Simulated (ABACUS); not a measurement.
**Energy of RuN along an even scaling of the cell**

System: RuN (F-43m, 2 atoms in the cell).
Method: Kohn-Sham DFT of a periodic cell, PBEsol, PseudoDojo NC SR 0.4.1 PBEsol standard, no spin polarisation (ABACUS 3.10.1).

The 7 runs differ only in the geometry, by an even scaling of the cell at fixed fractional positions. The structure derives from a Materials Project entry.

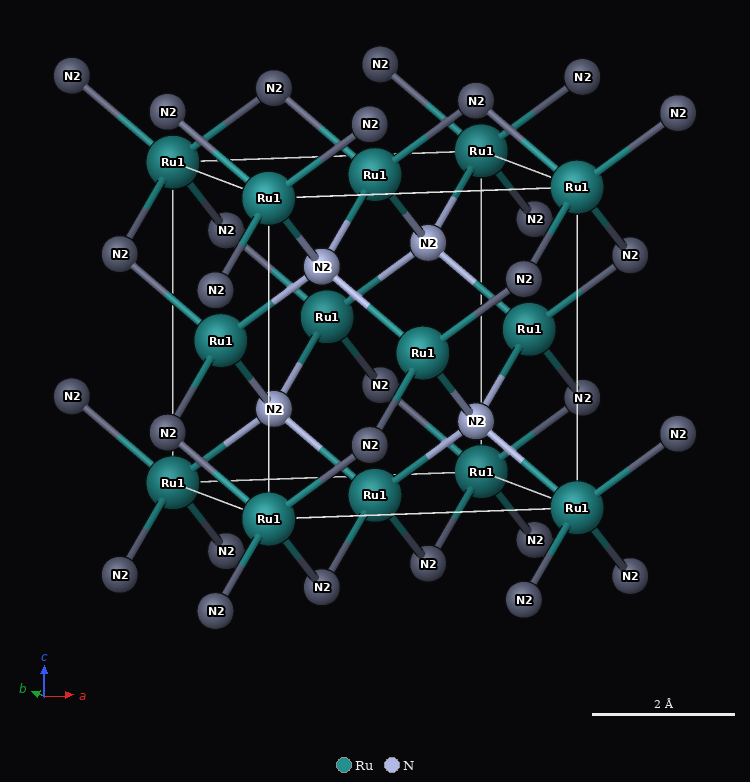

Figure 1. The structure of run 4 (ball-and-stick view of the cell 4 times as large as that of the calculation, set on its symmetry axes, seen slightly off an axis; neighbours outside the cell are drawn fainter; atoms are numbered from 1 in the order of the input). An atom can appear more than once, as a periodic image.

## The input of run 4
```
INPUT_PARAMETERS
suffix              RuN
calculation         scf
basis_type          pw
pseudo_dir          ./
symmetry            1
dft_functional      pbesol
ecutwfc             84
pseudo_rcut         7
nspin               1
nbands              15
ks_solver           dav
smearing_method     fd
smearing_sigma      0.00367493
scf_thr             1e-08
scf_nmax            100
mixing_type         broyden
mixing_beta         0.7
cal_force           1
cal_stress          1
kpar                4
```

## File STRU of run 4
```
ATOMIC_SPECIES
Ru 101.0700 Ru.upf
N 14.0070 N.upf

LATTICE_CONSTANT
1.8897261246

LATTICE_VECTORS
0.0000000000 2.2821370000 2.2821370000
2.2821370000 0.0000000000 2.2821370000
2.2821370000 2.2821370000 0.0000000000

ATOMIC_POSITIONS
Direct

Ru
0.0
1
0.0000000000 0.0000000000 0.0000000000 1 1 1

N
0.0
1
0.2500000000 0.2500000000 0.2500000000 1 1 1
```

## File KPT of run 4
```
K_POINTS
0
Gamma
10 10 10 0 0 0
```

Command:
```bash
OMP_NUM_THREADS=1 mpirun -np 4 abacus > log
```

Run 6 differs from it as follows:
```diff
-0.0000000000 2.2821370000 2.2821370000
-2.2821370000 0.0000000000 2.2821370000
-2.2821370000 2.2821370000 0.0000000000
+0.0000000000 2.3121685624 2.3121685624
+2.3121685624 0.0000000000 2.3121685624
+2.3121685624 2.3121685624 0.0000000000
```

## Results, with one run withheld

```tsv
run	volume per atom (Å³)	free energy per atom, from the lowest run given (meV)	pressure (GPa)
1	11.173	5.03	6.60
2	11.410	0.00	0.17
3	11.648	3.97	−5.56
4	11.886	15.95	−10.61
5	12.123	35.06	−15.13
6	12.361	?	?
7	12.599	91.59	−22.73
```

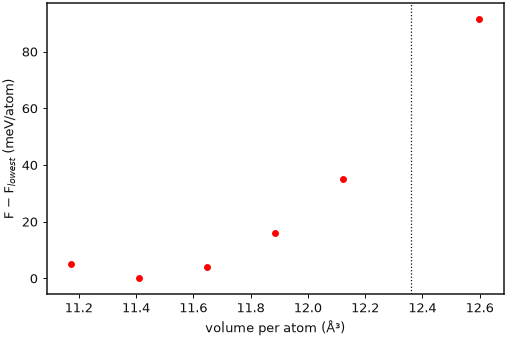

Figure 2. Free energy per atom of the runs given; the dotted line marks run 6.

Estimate the energy of run 6 from the others.

A cubic polynomial in V^(−2/3) (the Birch–Murnaghan form), fitted to the 6 runs given, misses them by at most 0.03 meV per atom. With x = V^(−2/3) − 0.19303 Å⁻², it reads F = 10.297 − 4936.4 x + 5.8602e+05 x² + 1.101e+06 x³ (meV per atom). At run 6 it gives 60.50 meV per atom, and the run itself gives 60.50. The slope of the fit gives a pressure −dF/dV of −19.11 GPa there, and the run prints −19.15 GPa. The fit has its minimum at 11.420 Å³ per atom, where V d²F/dV² gives 291 GPa: the bulk modulus at this level, since symmetry fixes the shape and the positions.

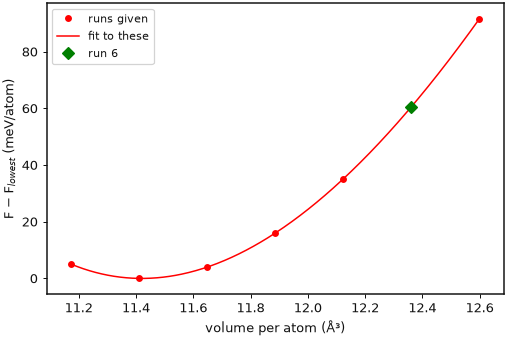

Figure 3. The fit and the withheld run.

## Some lines of the output (run 6)
```
[...]
 E_Fermi        1.1756128332         15.9950331741
 E_Fermi        1.0782540451         14.6703989051
 E_Fermi        1.1348459644         15.4403714678
 E_Fermi        1.1225776165         15.2734520313
 E_Fermi        1.1199926930         15.2382823435
 E_Fermi        1.1220561230         15.2663567481
 E_Fermi        1.1222222952         15.2686176371
 E_Fermi        1.1221358911         15.2674420489
 E_KS(sigma->0) -222.6856584599      -3029.7938179368
 E_Fermi        1.1221195758         15.2672200675
 final etot is -3029.8004825 eV
 EFERMI = 15.267220068 eV
 TOTAL-PRESSURE: -191.548437 KBAR
 !FINAL_ETOT_IS -3029.8004824547433600 eV
```

Notes: The cell holds an odd number of electrons but the run has no spin polarisation, so a band is left half filled.

Timing: 7 timed runs behind this (PBEsol equation of state; inputs of 2 atoms) needed 5.3 to 9 s of wall time each (median 5.9 s), on 4 MPI ranks of Intel Xeon Platinum 8559C (Emerald Rapids). The hosts were shared, so the times are rough.
